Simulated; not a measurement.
**WS$_{2}$: density, localisation and related maps**

```
W S
1.0
     3.14588    0.00000    0.00000
    -1.57294    2.72441    0.00000
     0.00000    0.00000   23.56746
W S
2 4
Direct
  0.33333 0.66667 0.63458
  0.66667 0.33333 0.36542
  0.33333 0.66667 0.29895
  0.66667 0.33333 0.56805
  0.33333 0.66667 0.43195
  0.66667 0.33333 0.70105
```

Space group P-3m1; a cell that goes back to a database of computed crystals (as listed there, or changed since), not necessarily the ambient phase.

Method: DFT PBEsol, scalar-relativistic, plane waves, PAW.

In a PAW calculation such maps are meaningful between the atoms, not at the nuclei.

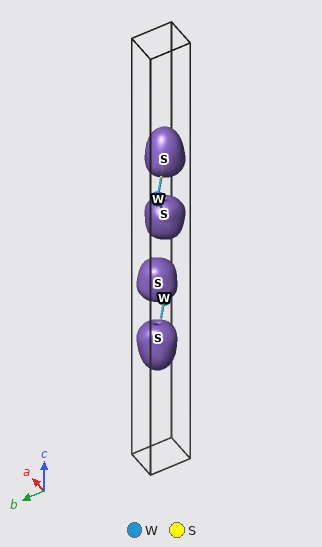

Figure 1. Isosurface of the ELF at 0.7 (purple), seen at an oblique angle. Only the valence region is drawn (cores and ρ < 0.01 e/Å³ removed). Sticks mark near contacts.

Question: Describe the localisation domains.

Answer: The surface consists of four regions wrapped around S (the valence shell of each), counted in one cell of 6 atoms. Any copies at cell faces, edges or corners count once. Along the contacts the grid gives the following. W–S (2.40 Å): the ELF peaks at about 0.85 in the valence shell of S, 0.8 Å from its nucleus, and is about 0.50 at the midpoint.

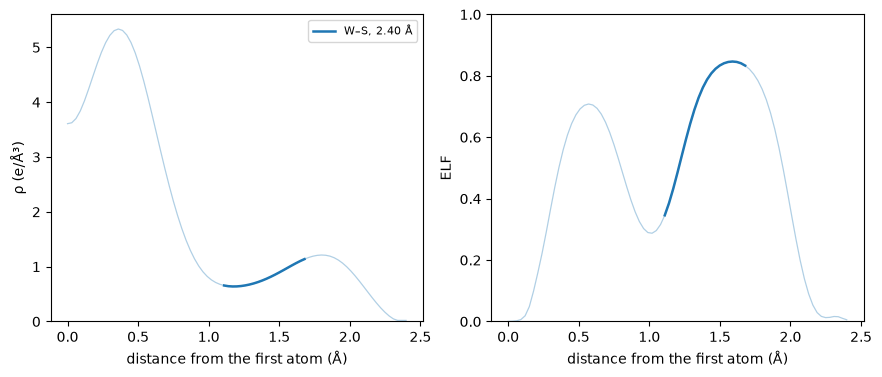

Figure 2. Valence pseudo-density and ELF along straight lines between neighbouring atoms. Thin, pale parts lie inside the atomic spheres.

Question: What can be read from the curves?

Answer: W–S (2.40 Å): ρ is about 0.64 e/Å³ halfway; the ELF peaks at about 0.85 in the valence shell of S, 0.8 Å from its nucleus, and is about 0.50 at the midpoint.

Question: Does the calculation make it a metal, or give it a gap?

Answer: It is gapped, with a Kohn–Sham gap of 1.5 eV at the computed k-points (the band edges may lie off the mesh, which would make the gap smaller).

Time and hardware: a run of the PBEsol cell relaxation behind this (6 atoms in its input) took 75 s on one thread of Intel Xeon Platinum 8488C (Sapphire Rapids), with a peak memory of 0.62 GiB. The command was `dft run input.yaml --threads 1 --pin off --max-ram 2560MiB --backend cpu --events-out ev --progress --plain --runs-dir out`. The host was shared with other jobs. The program was a development build.
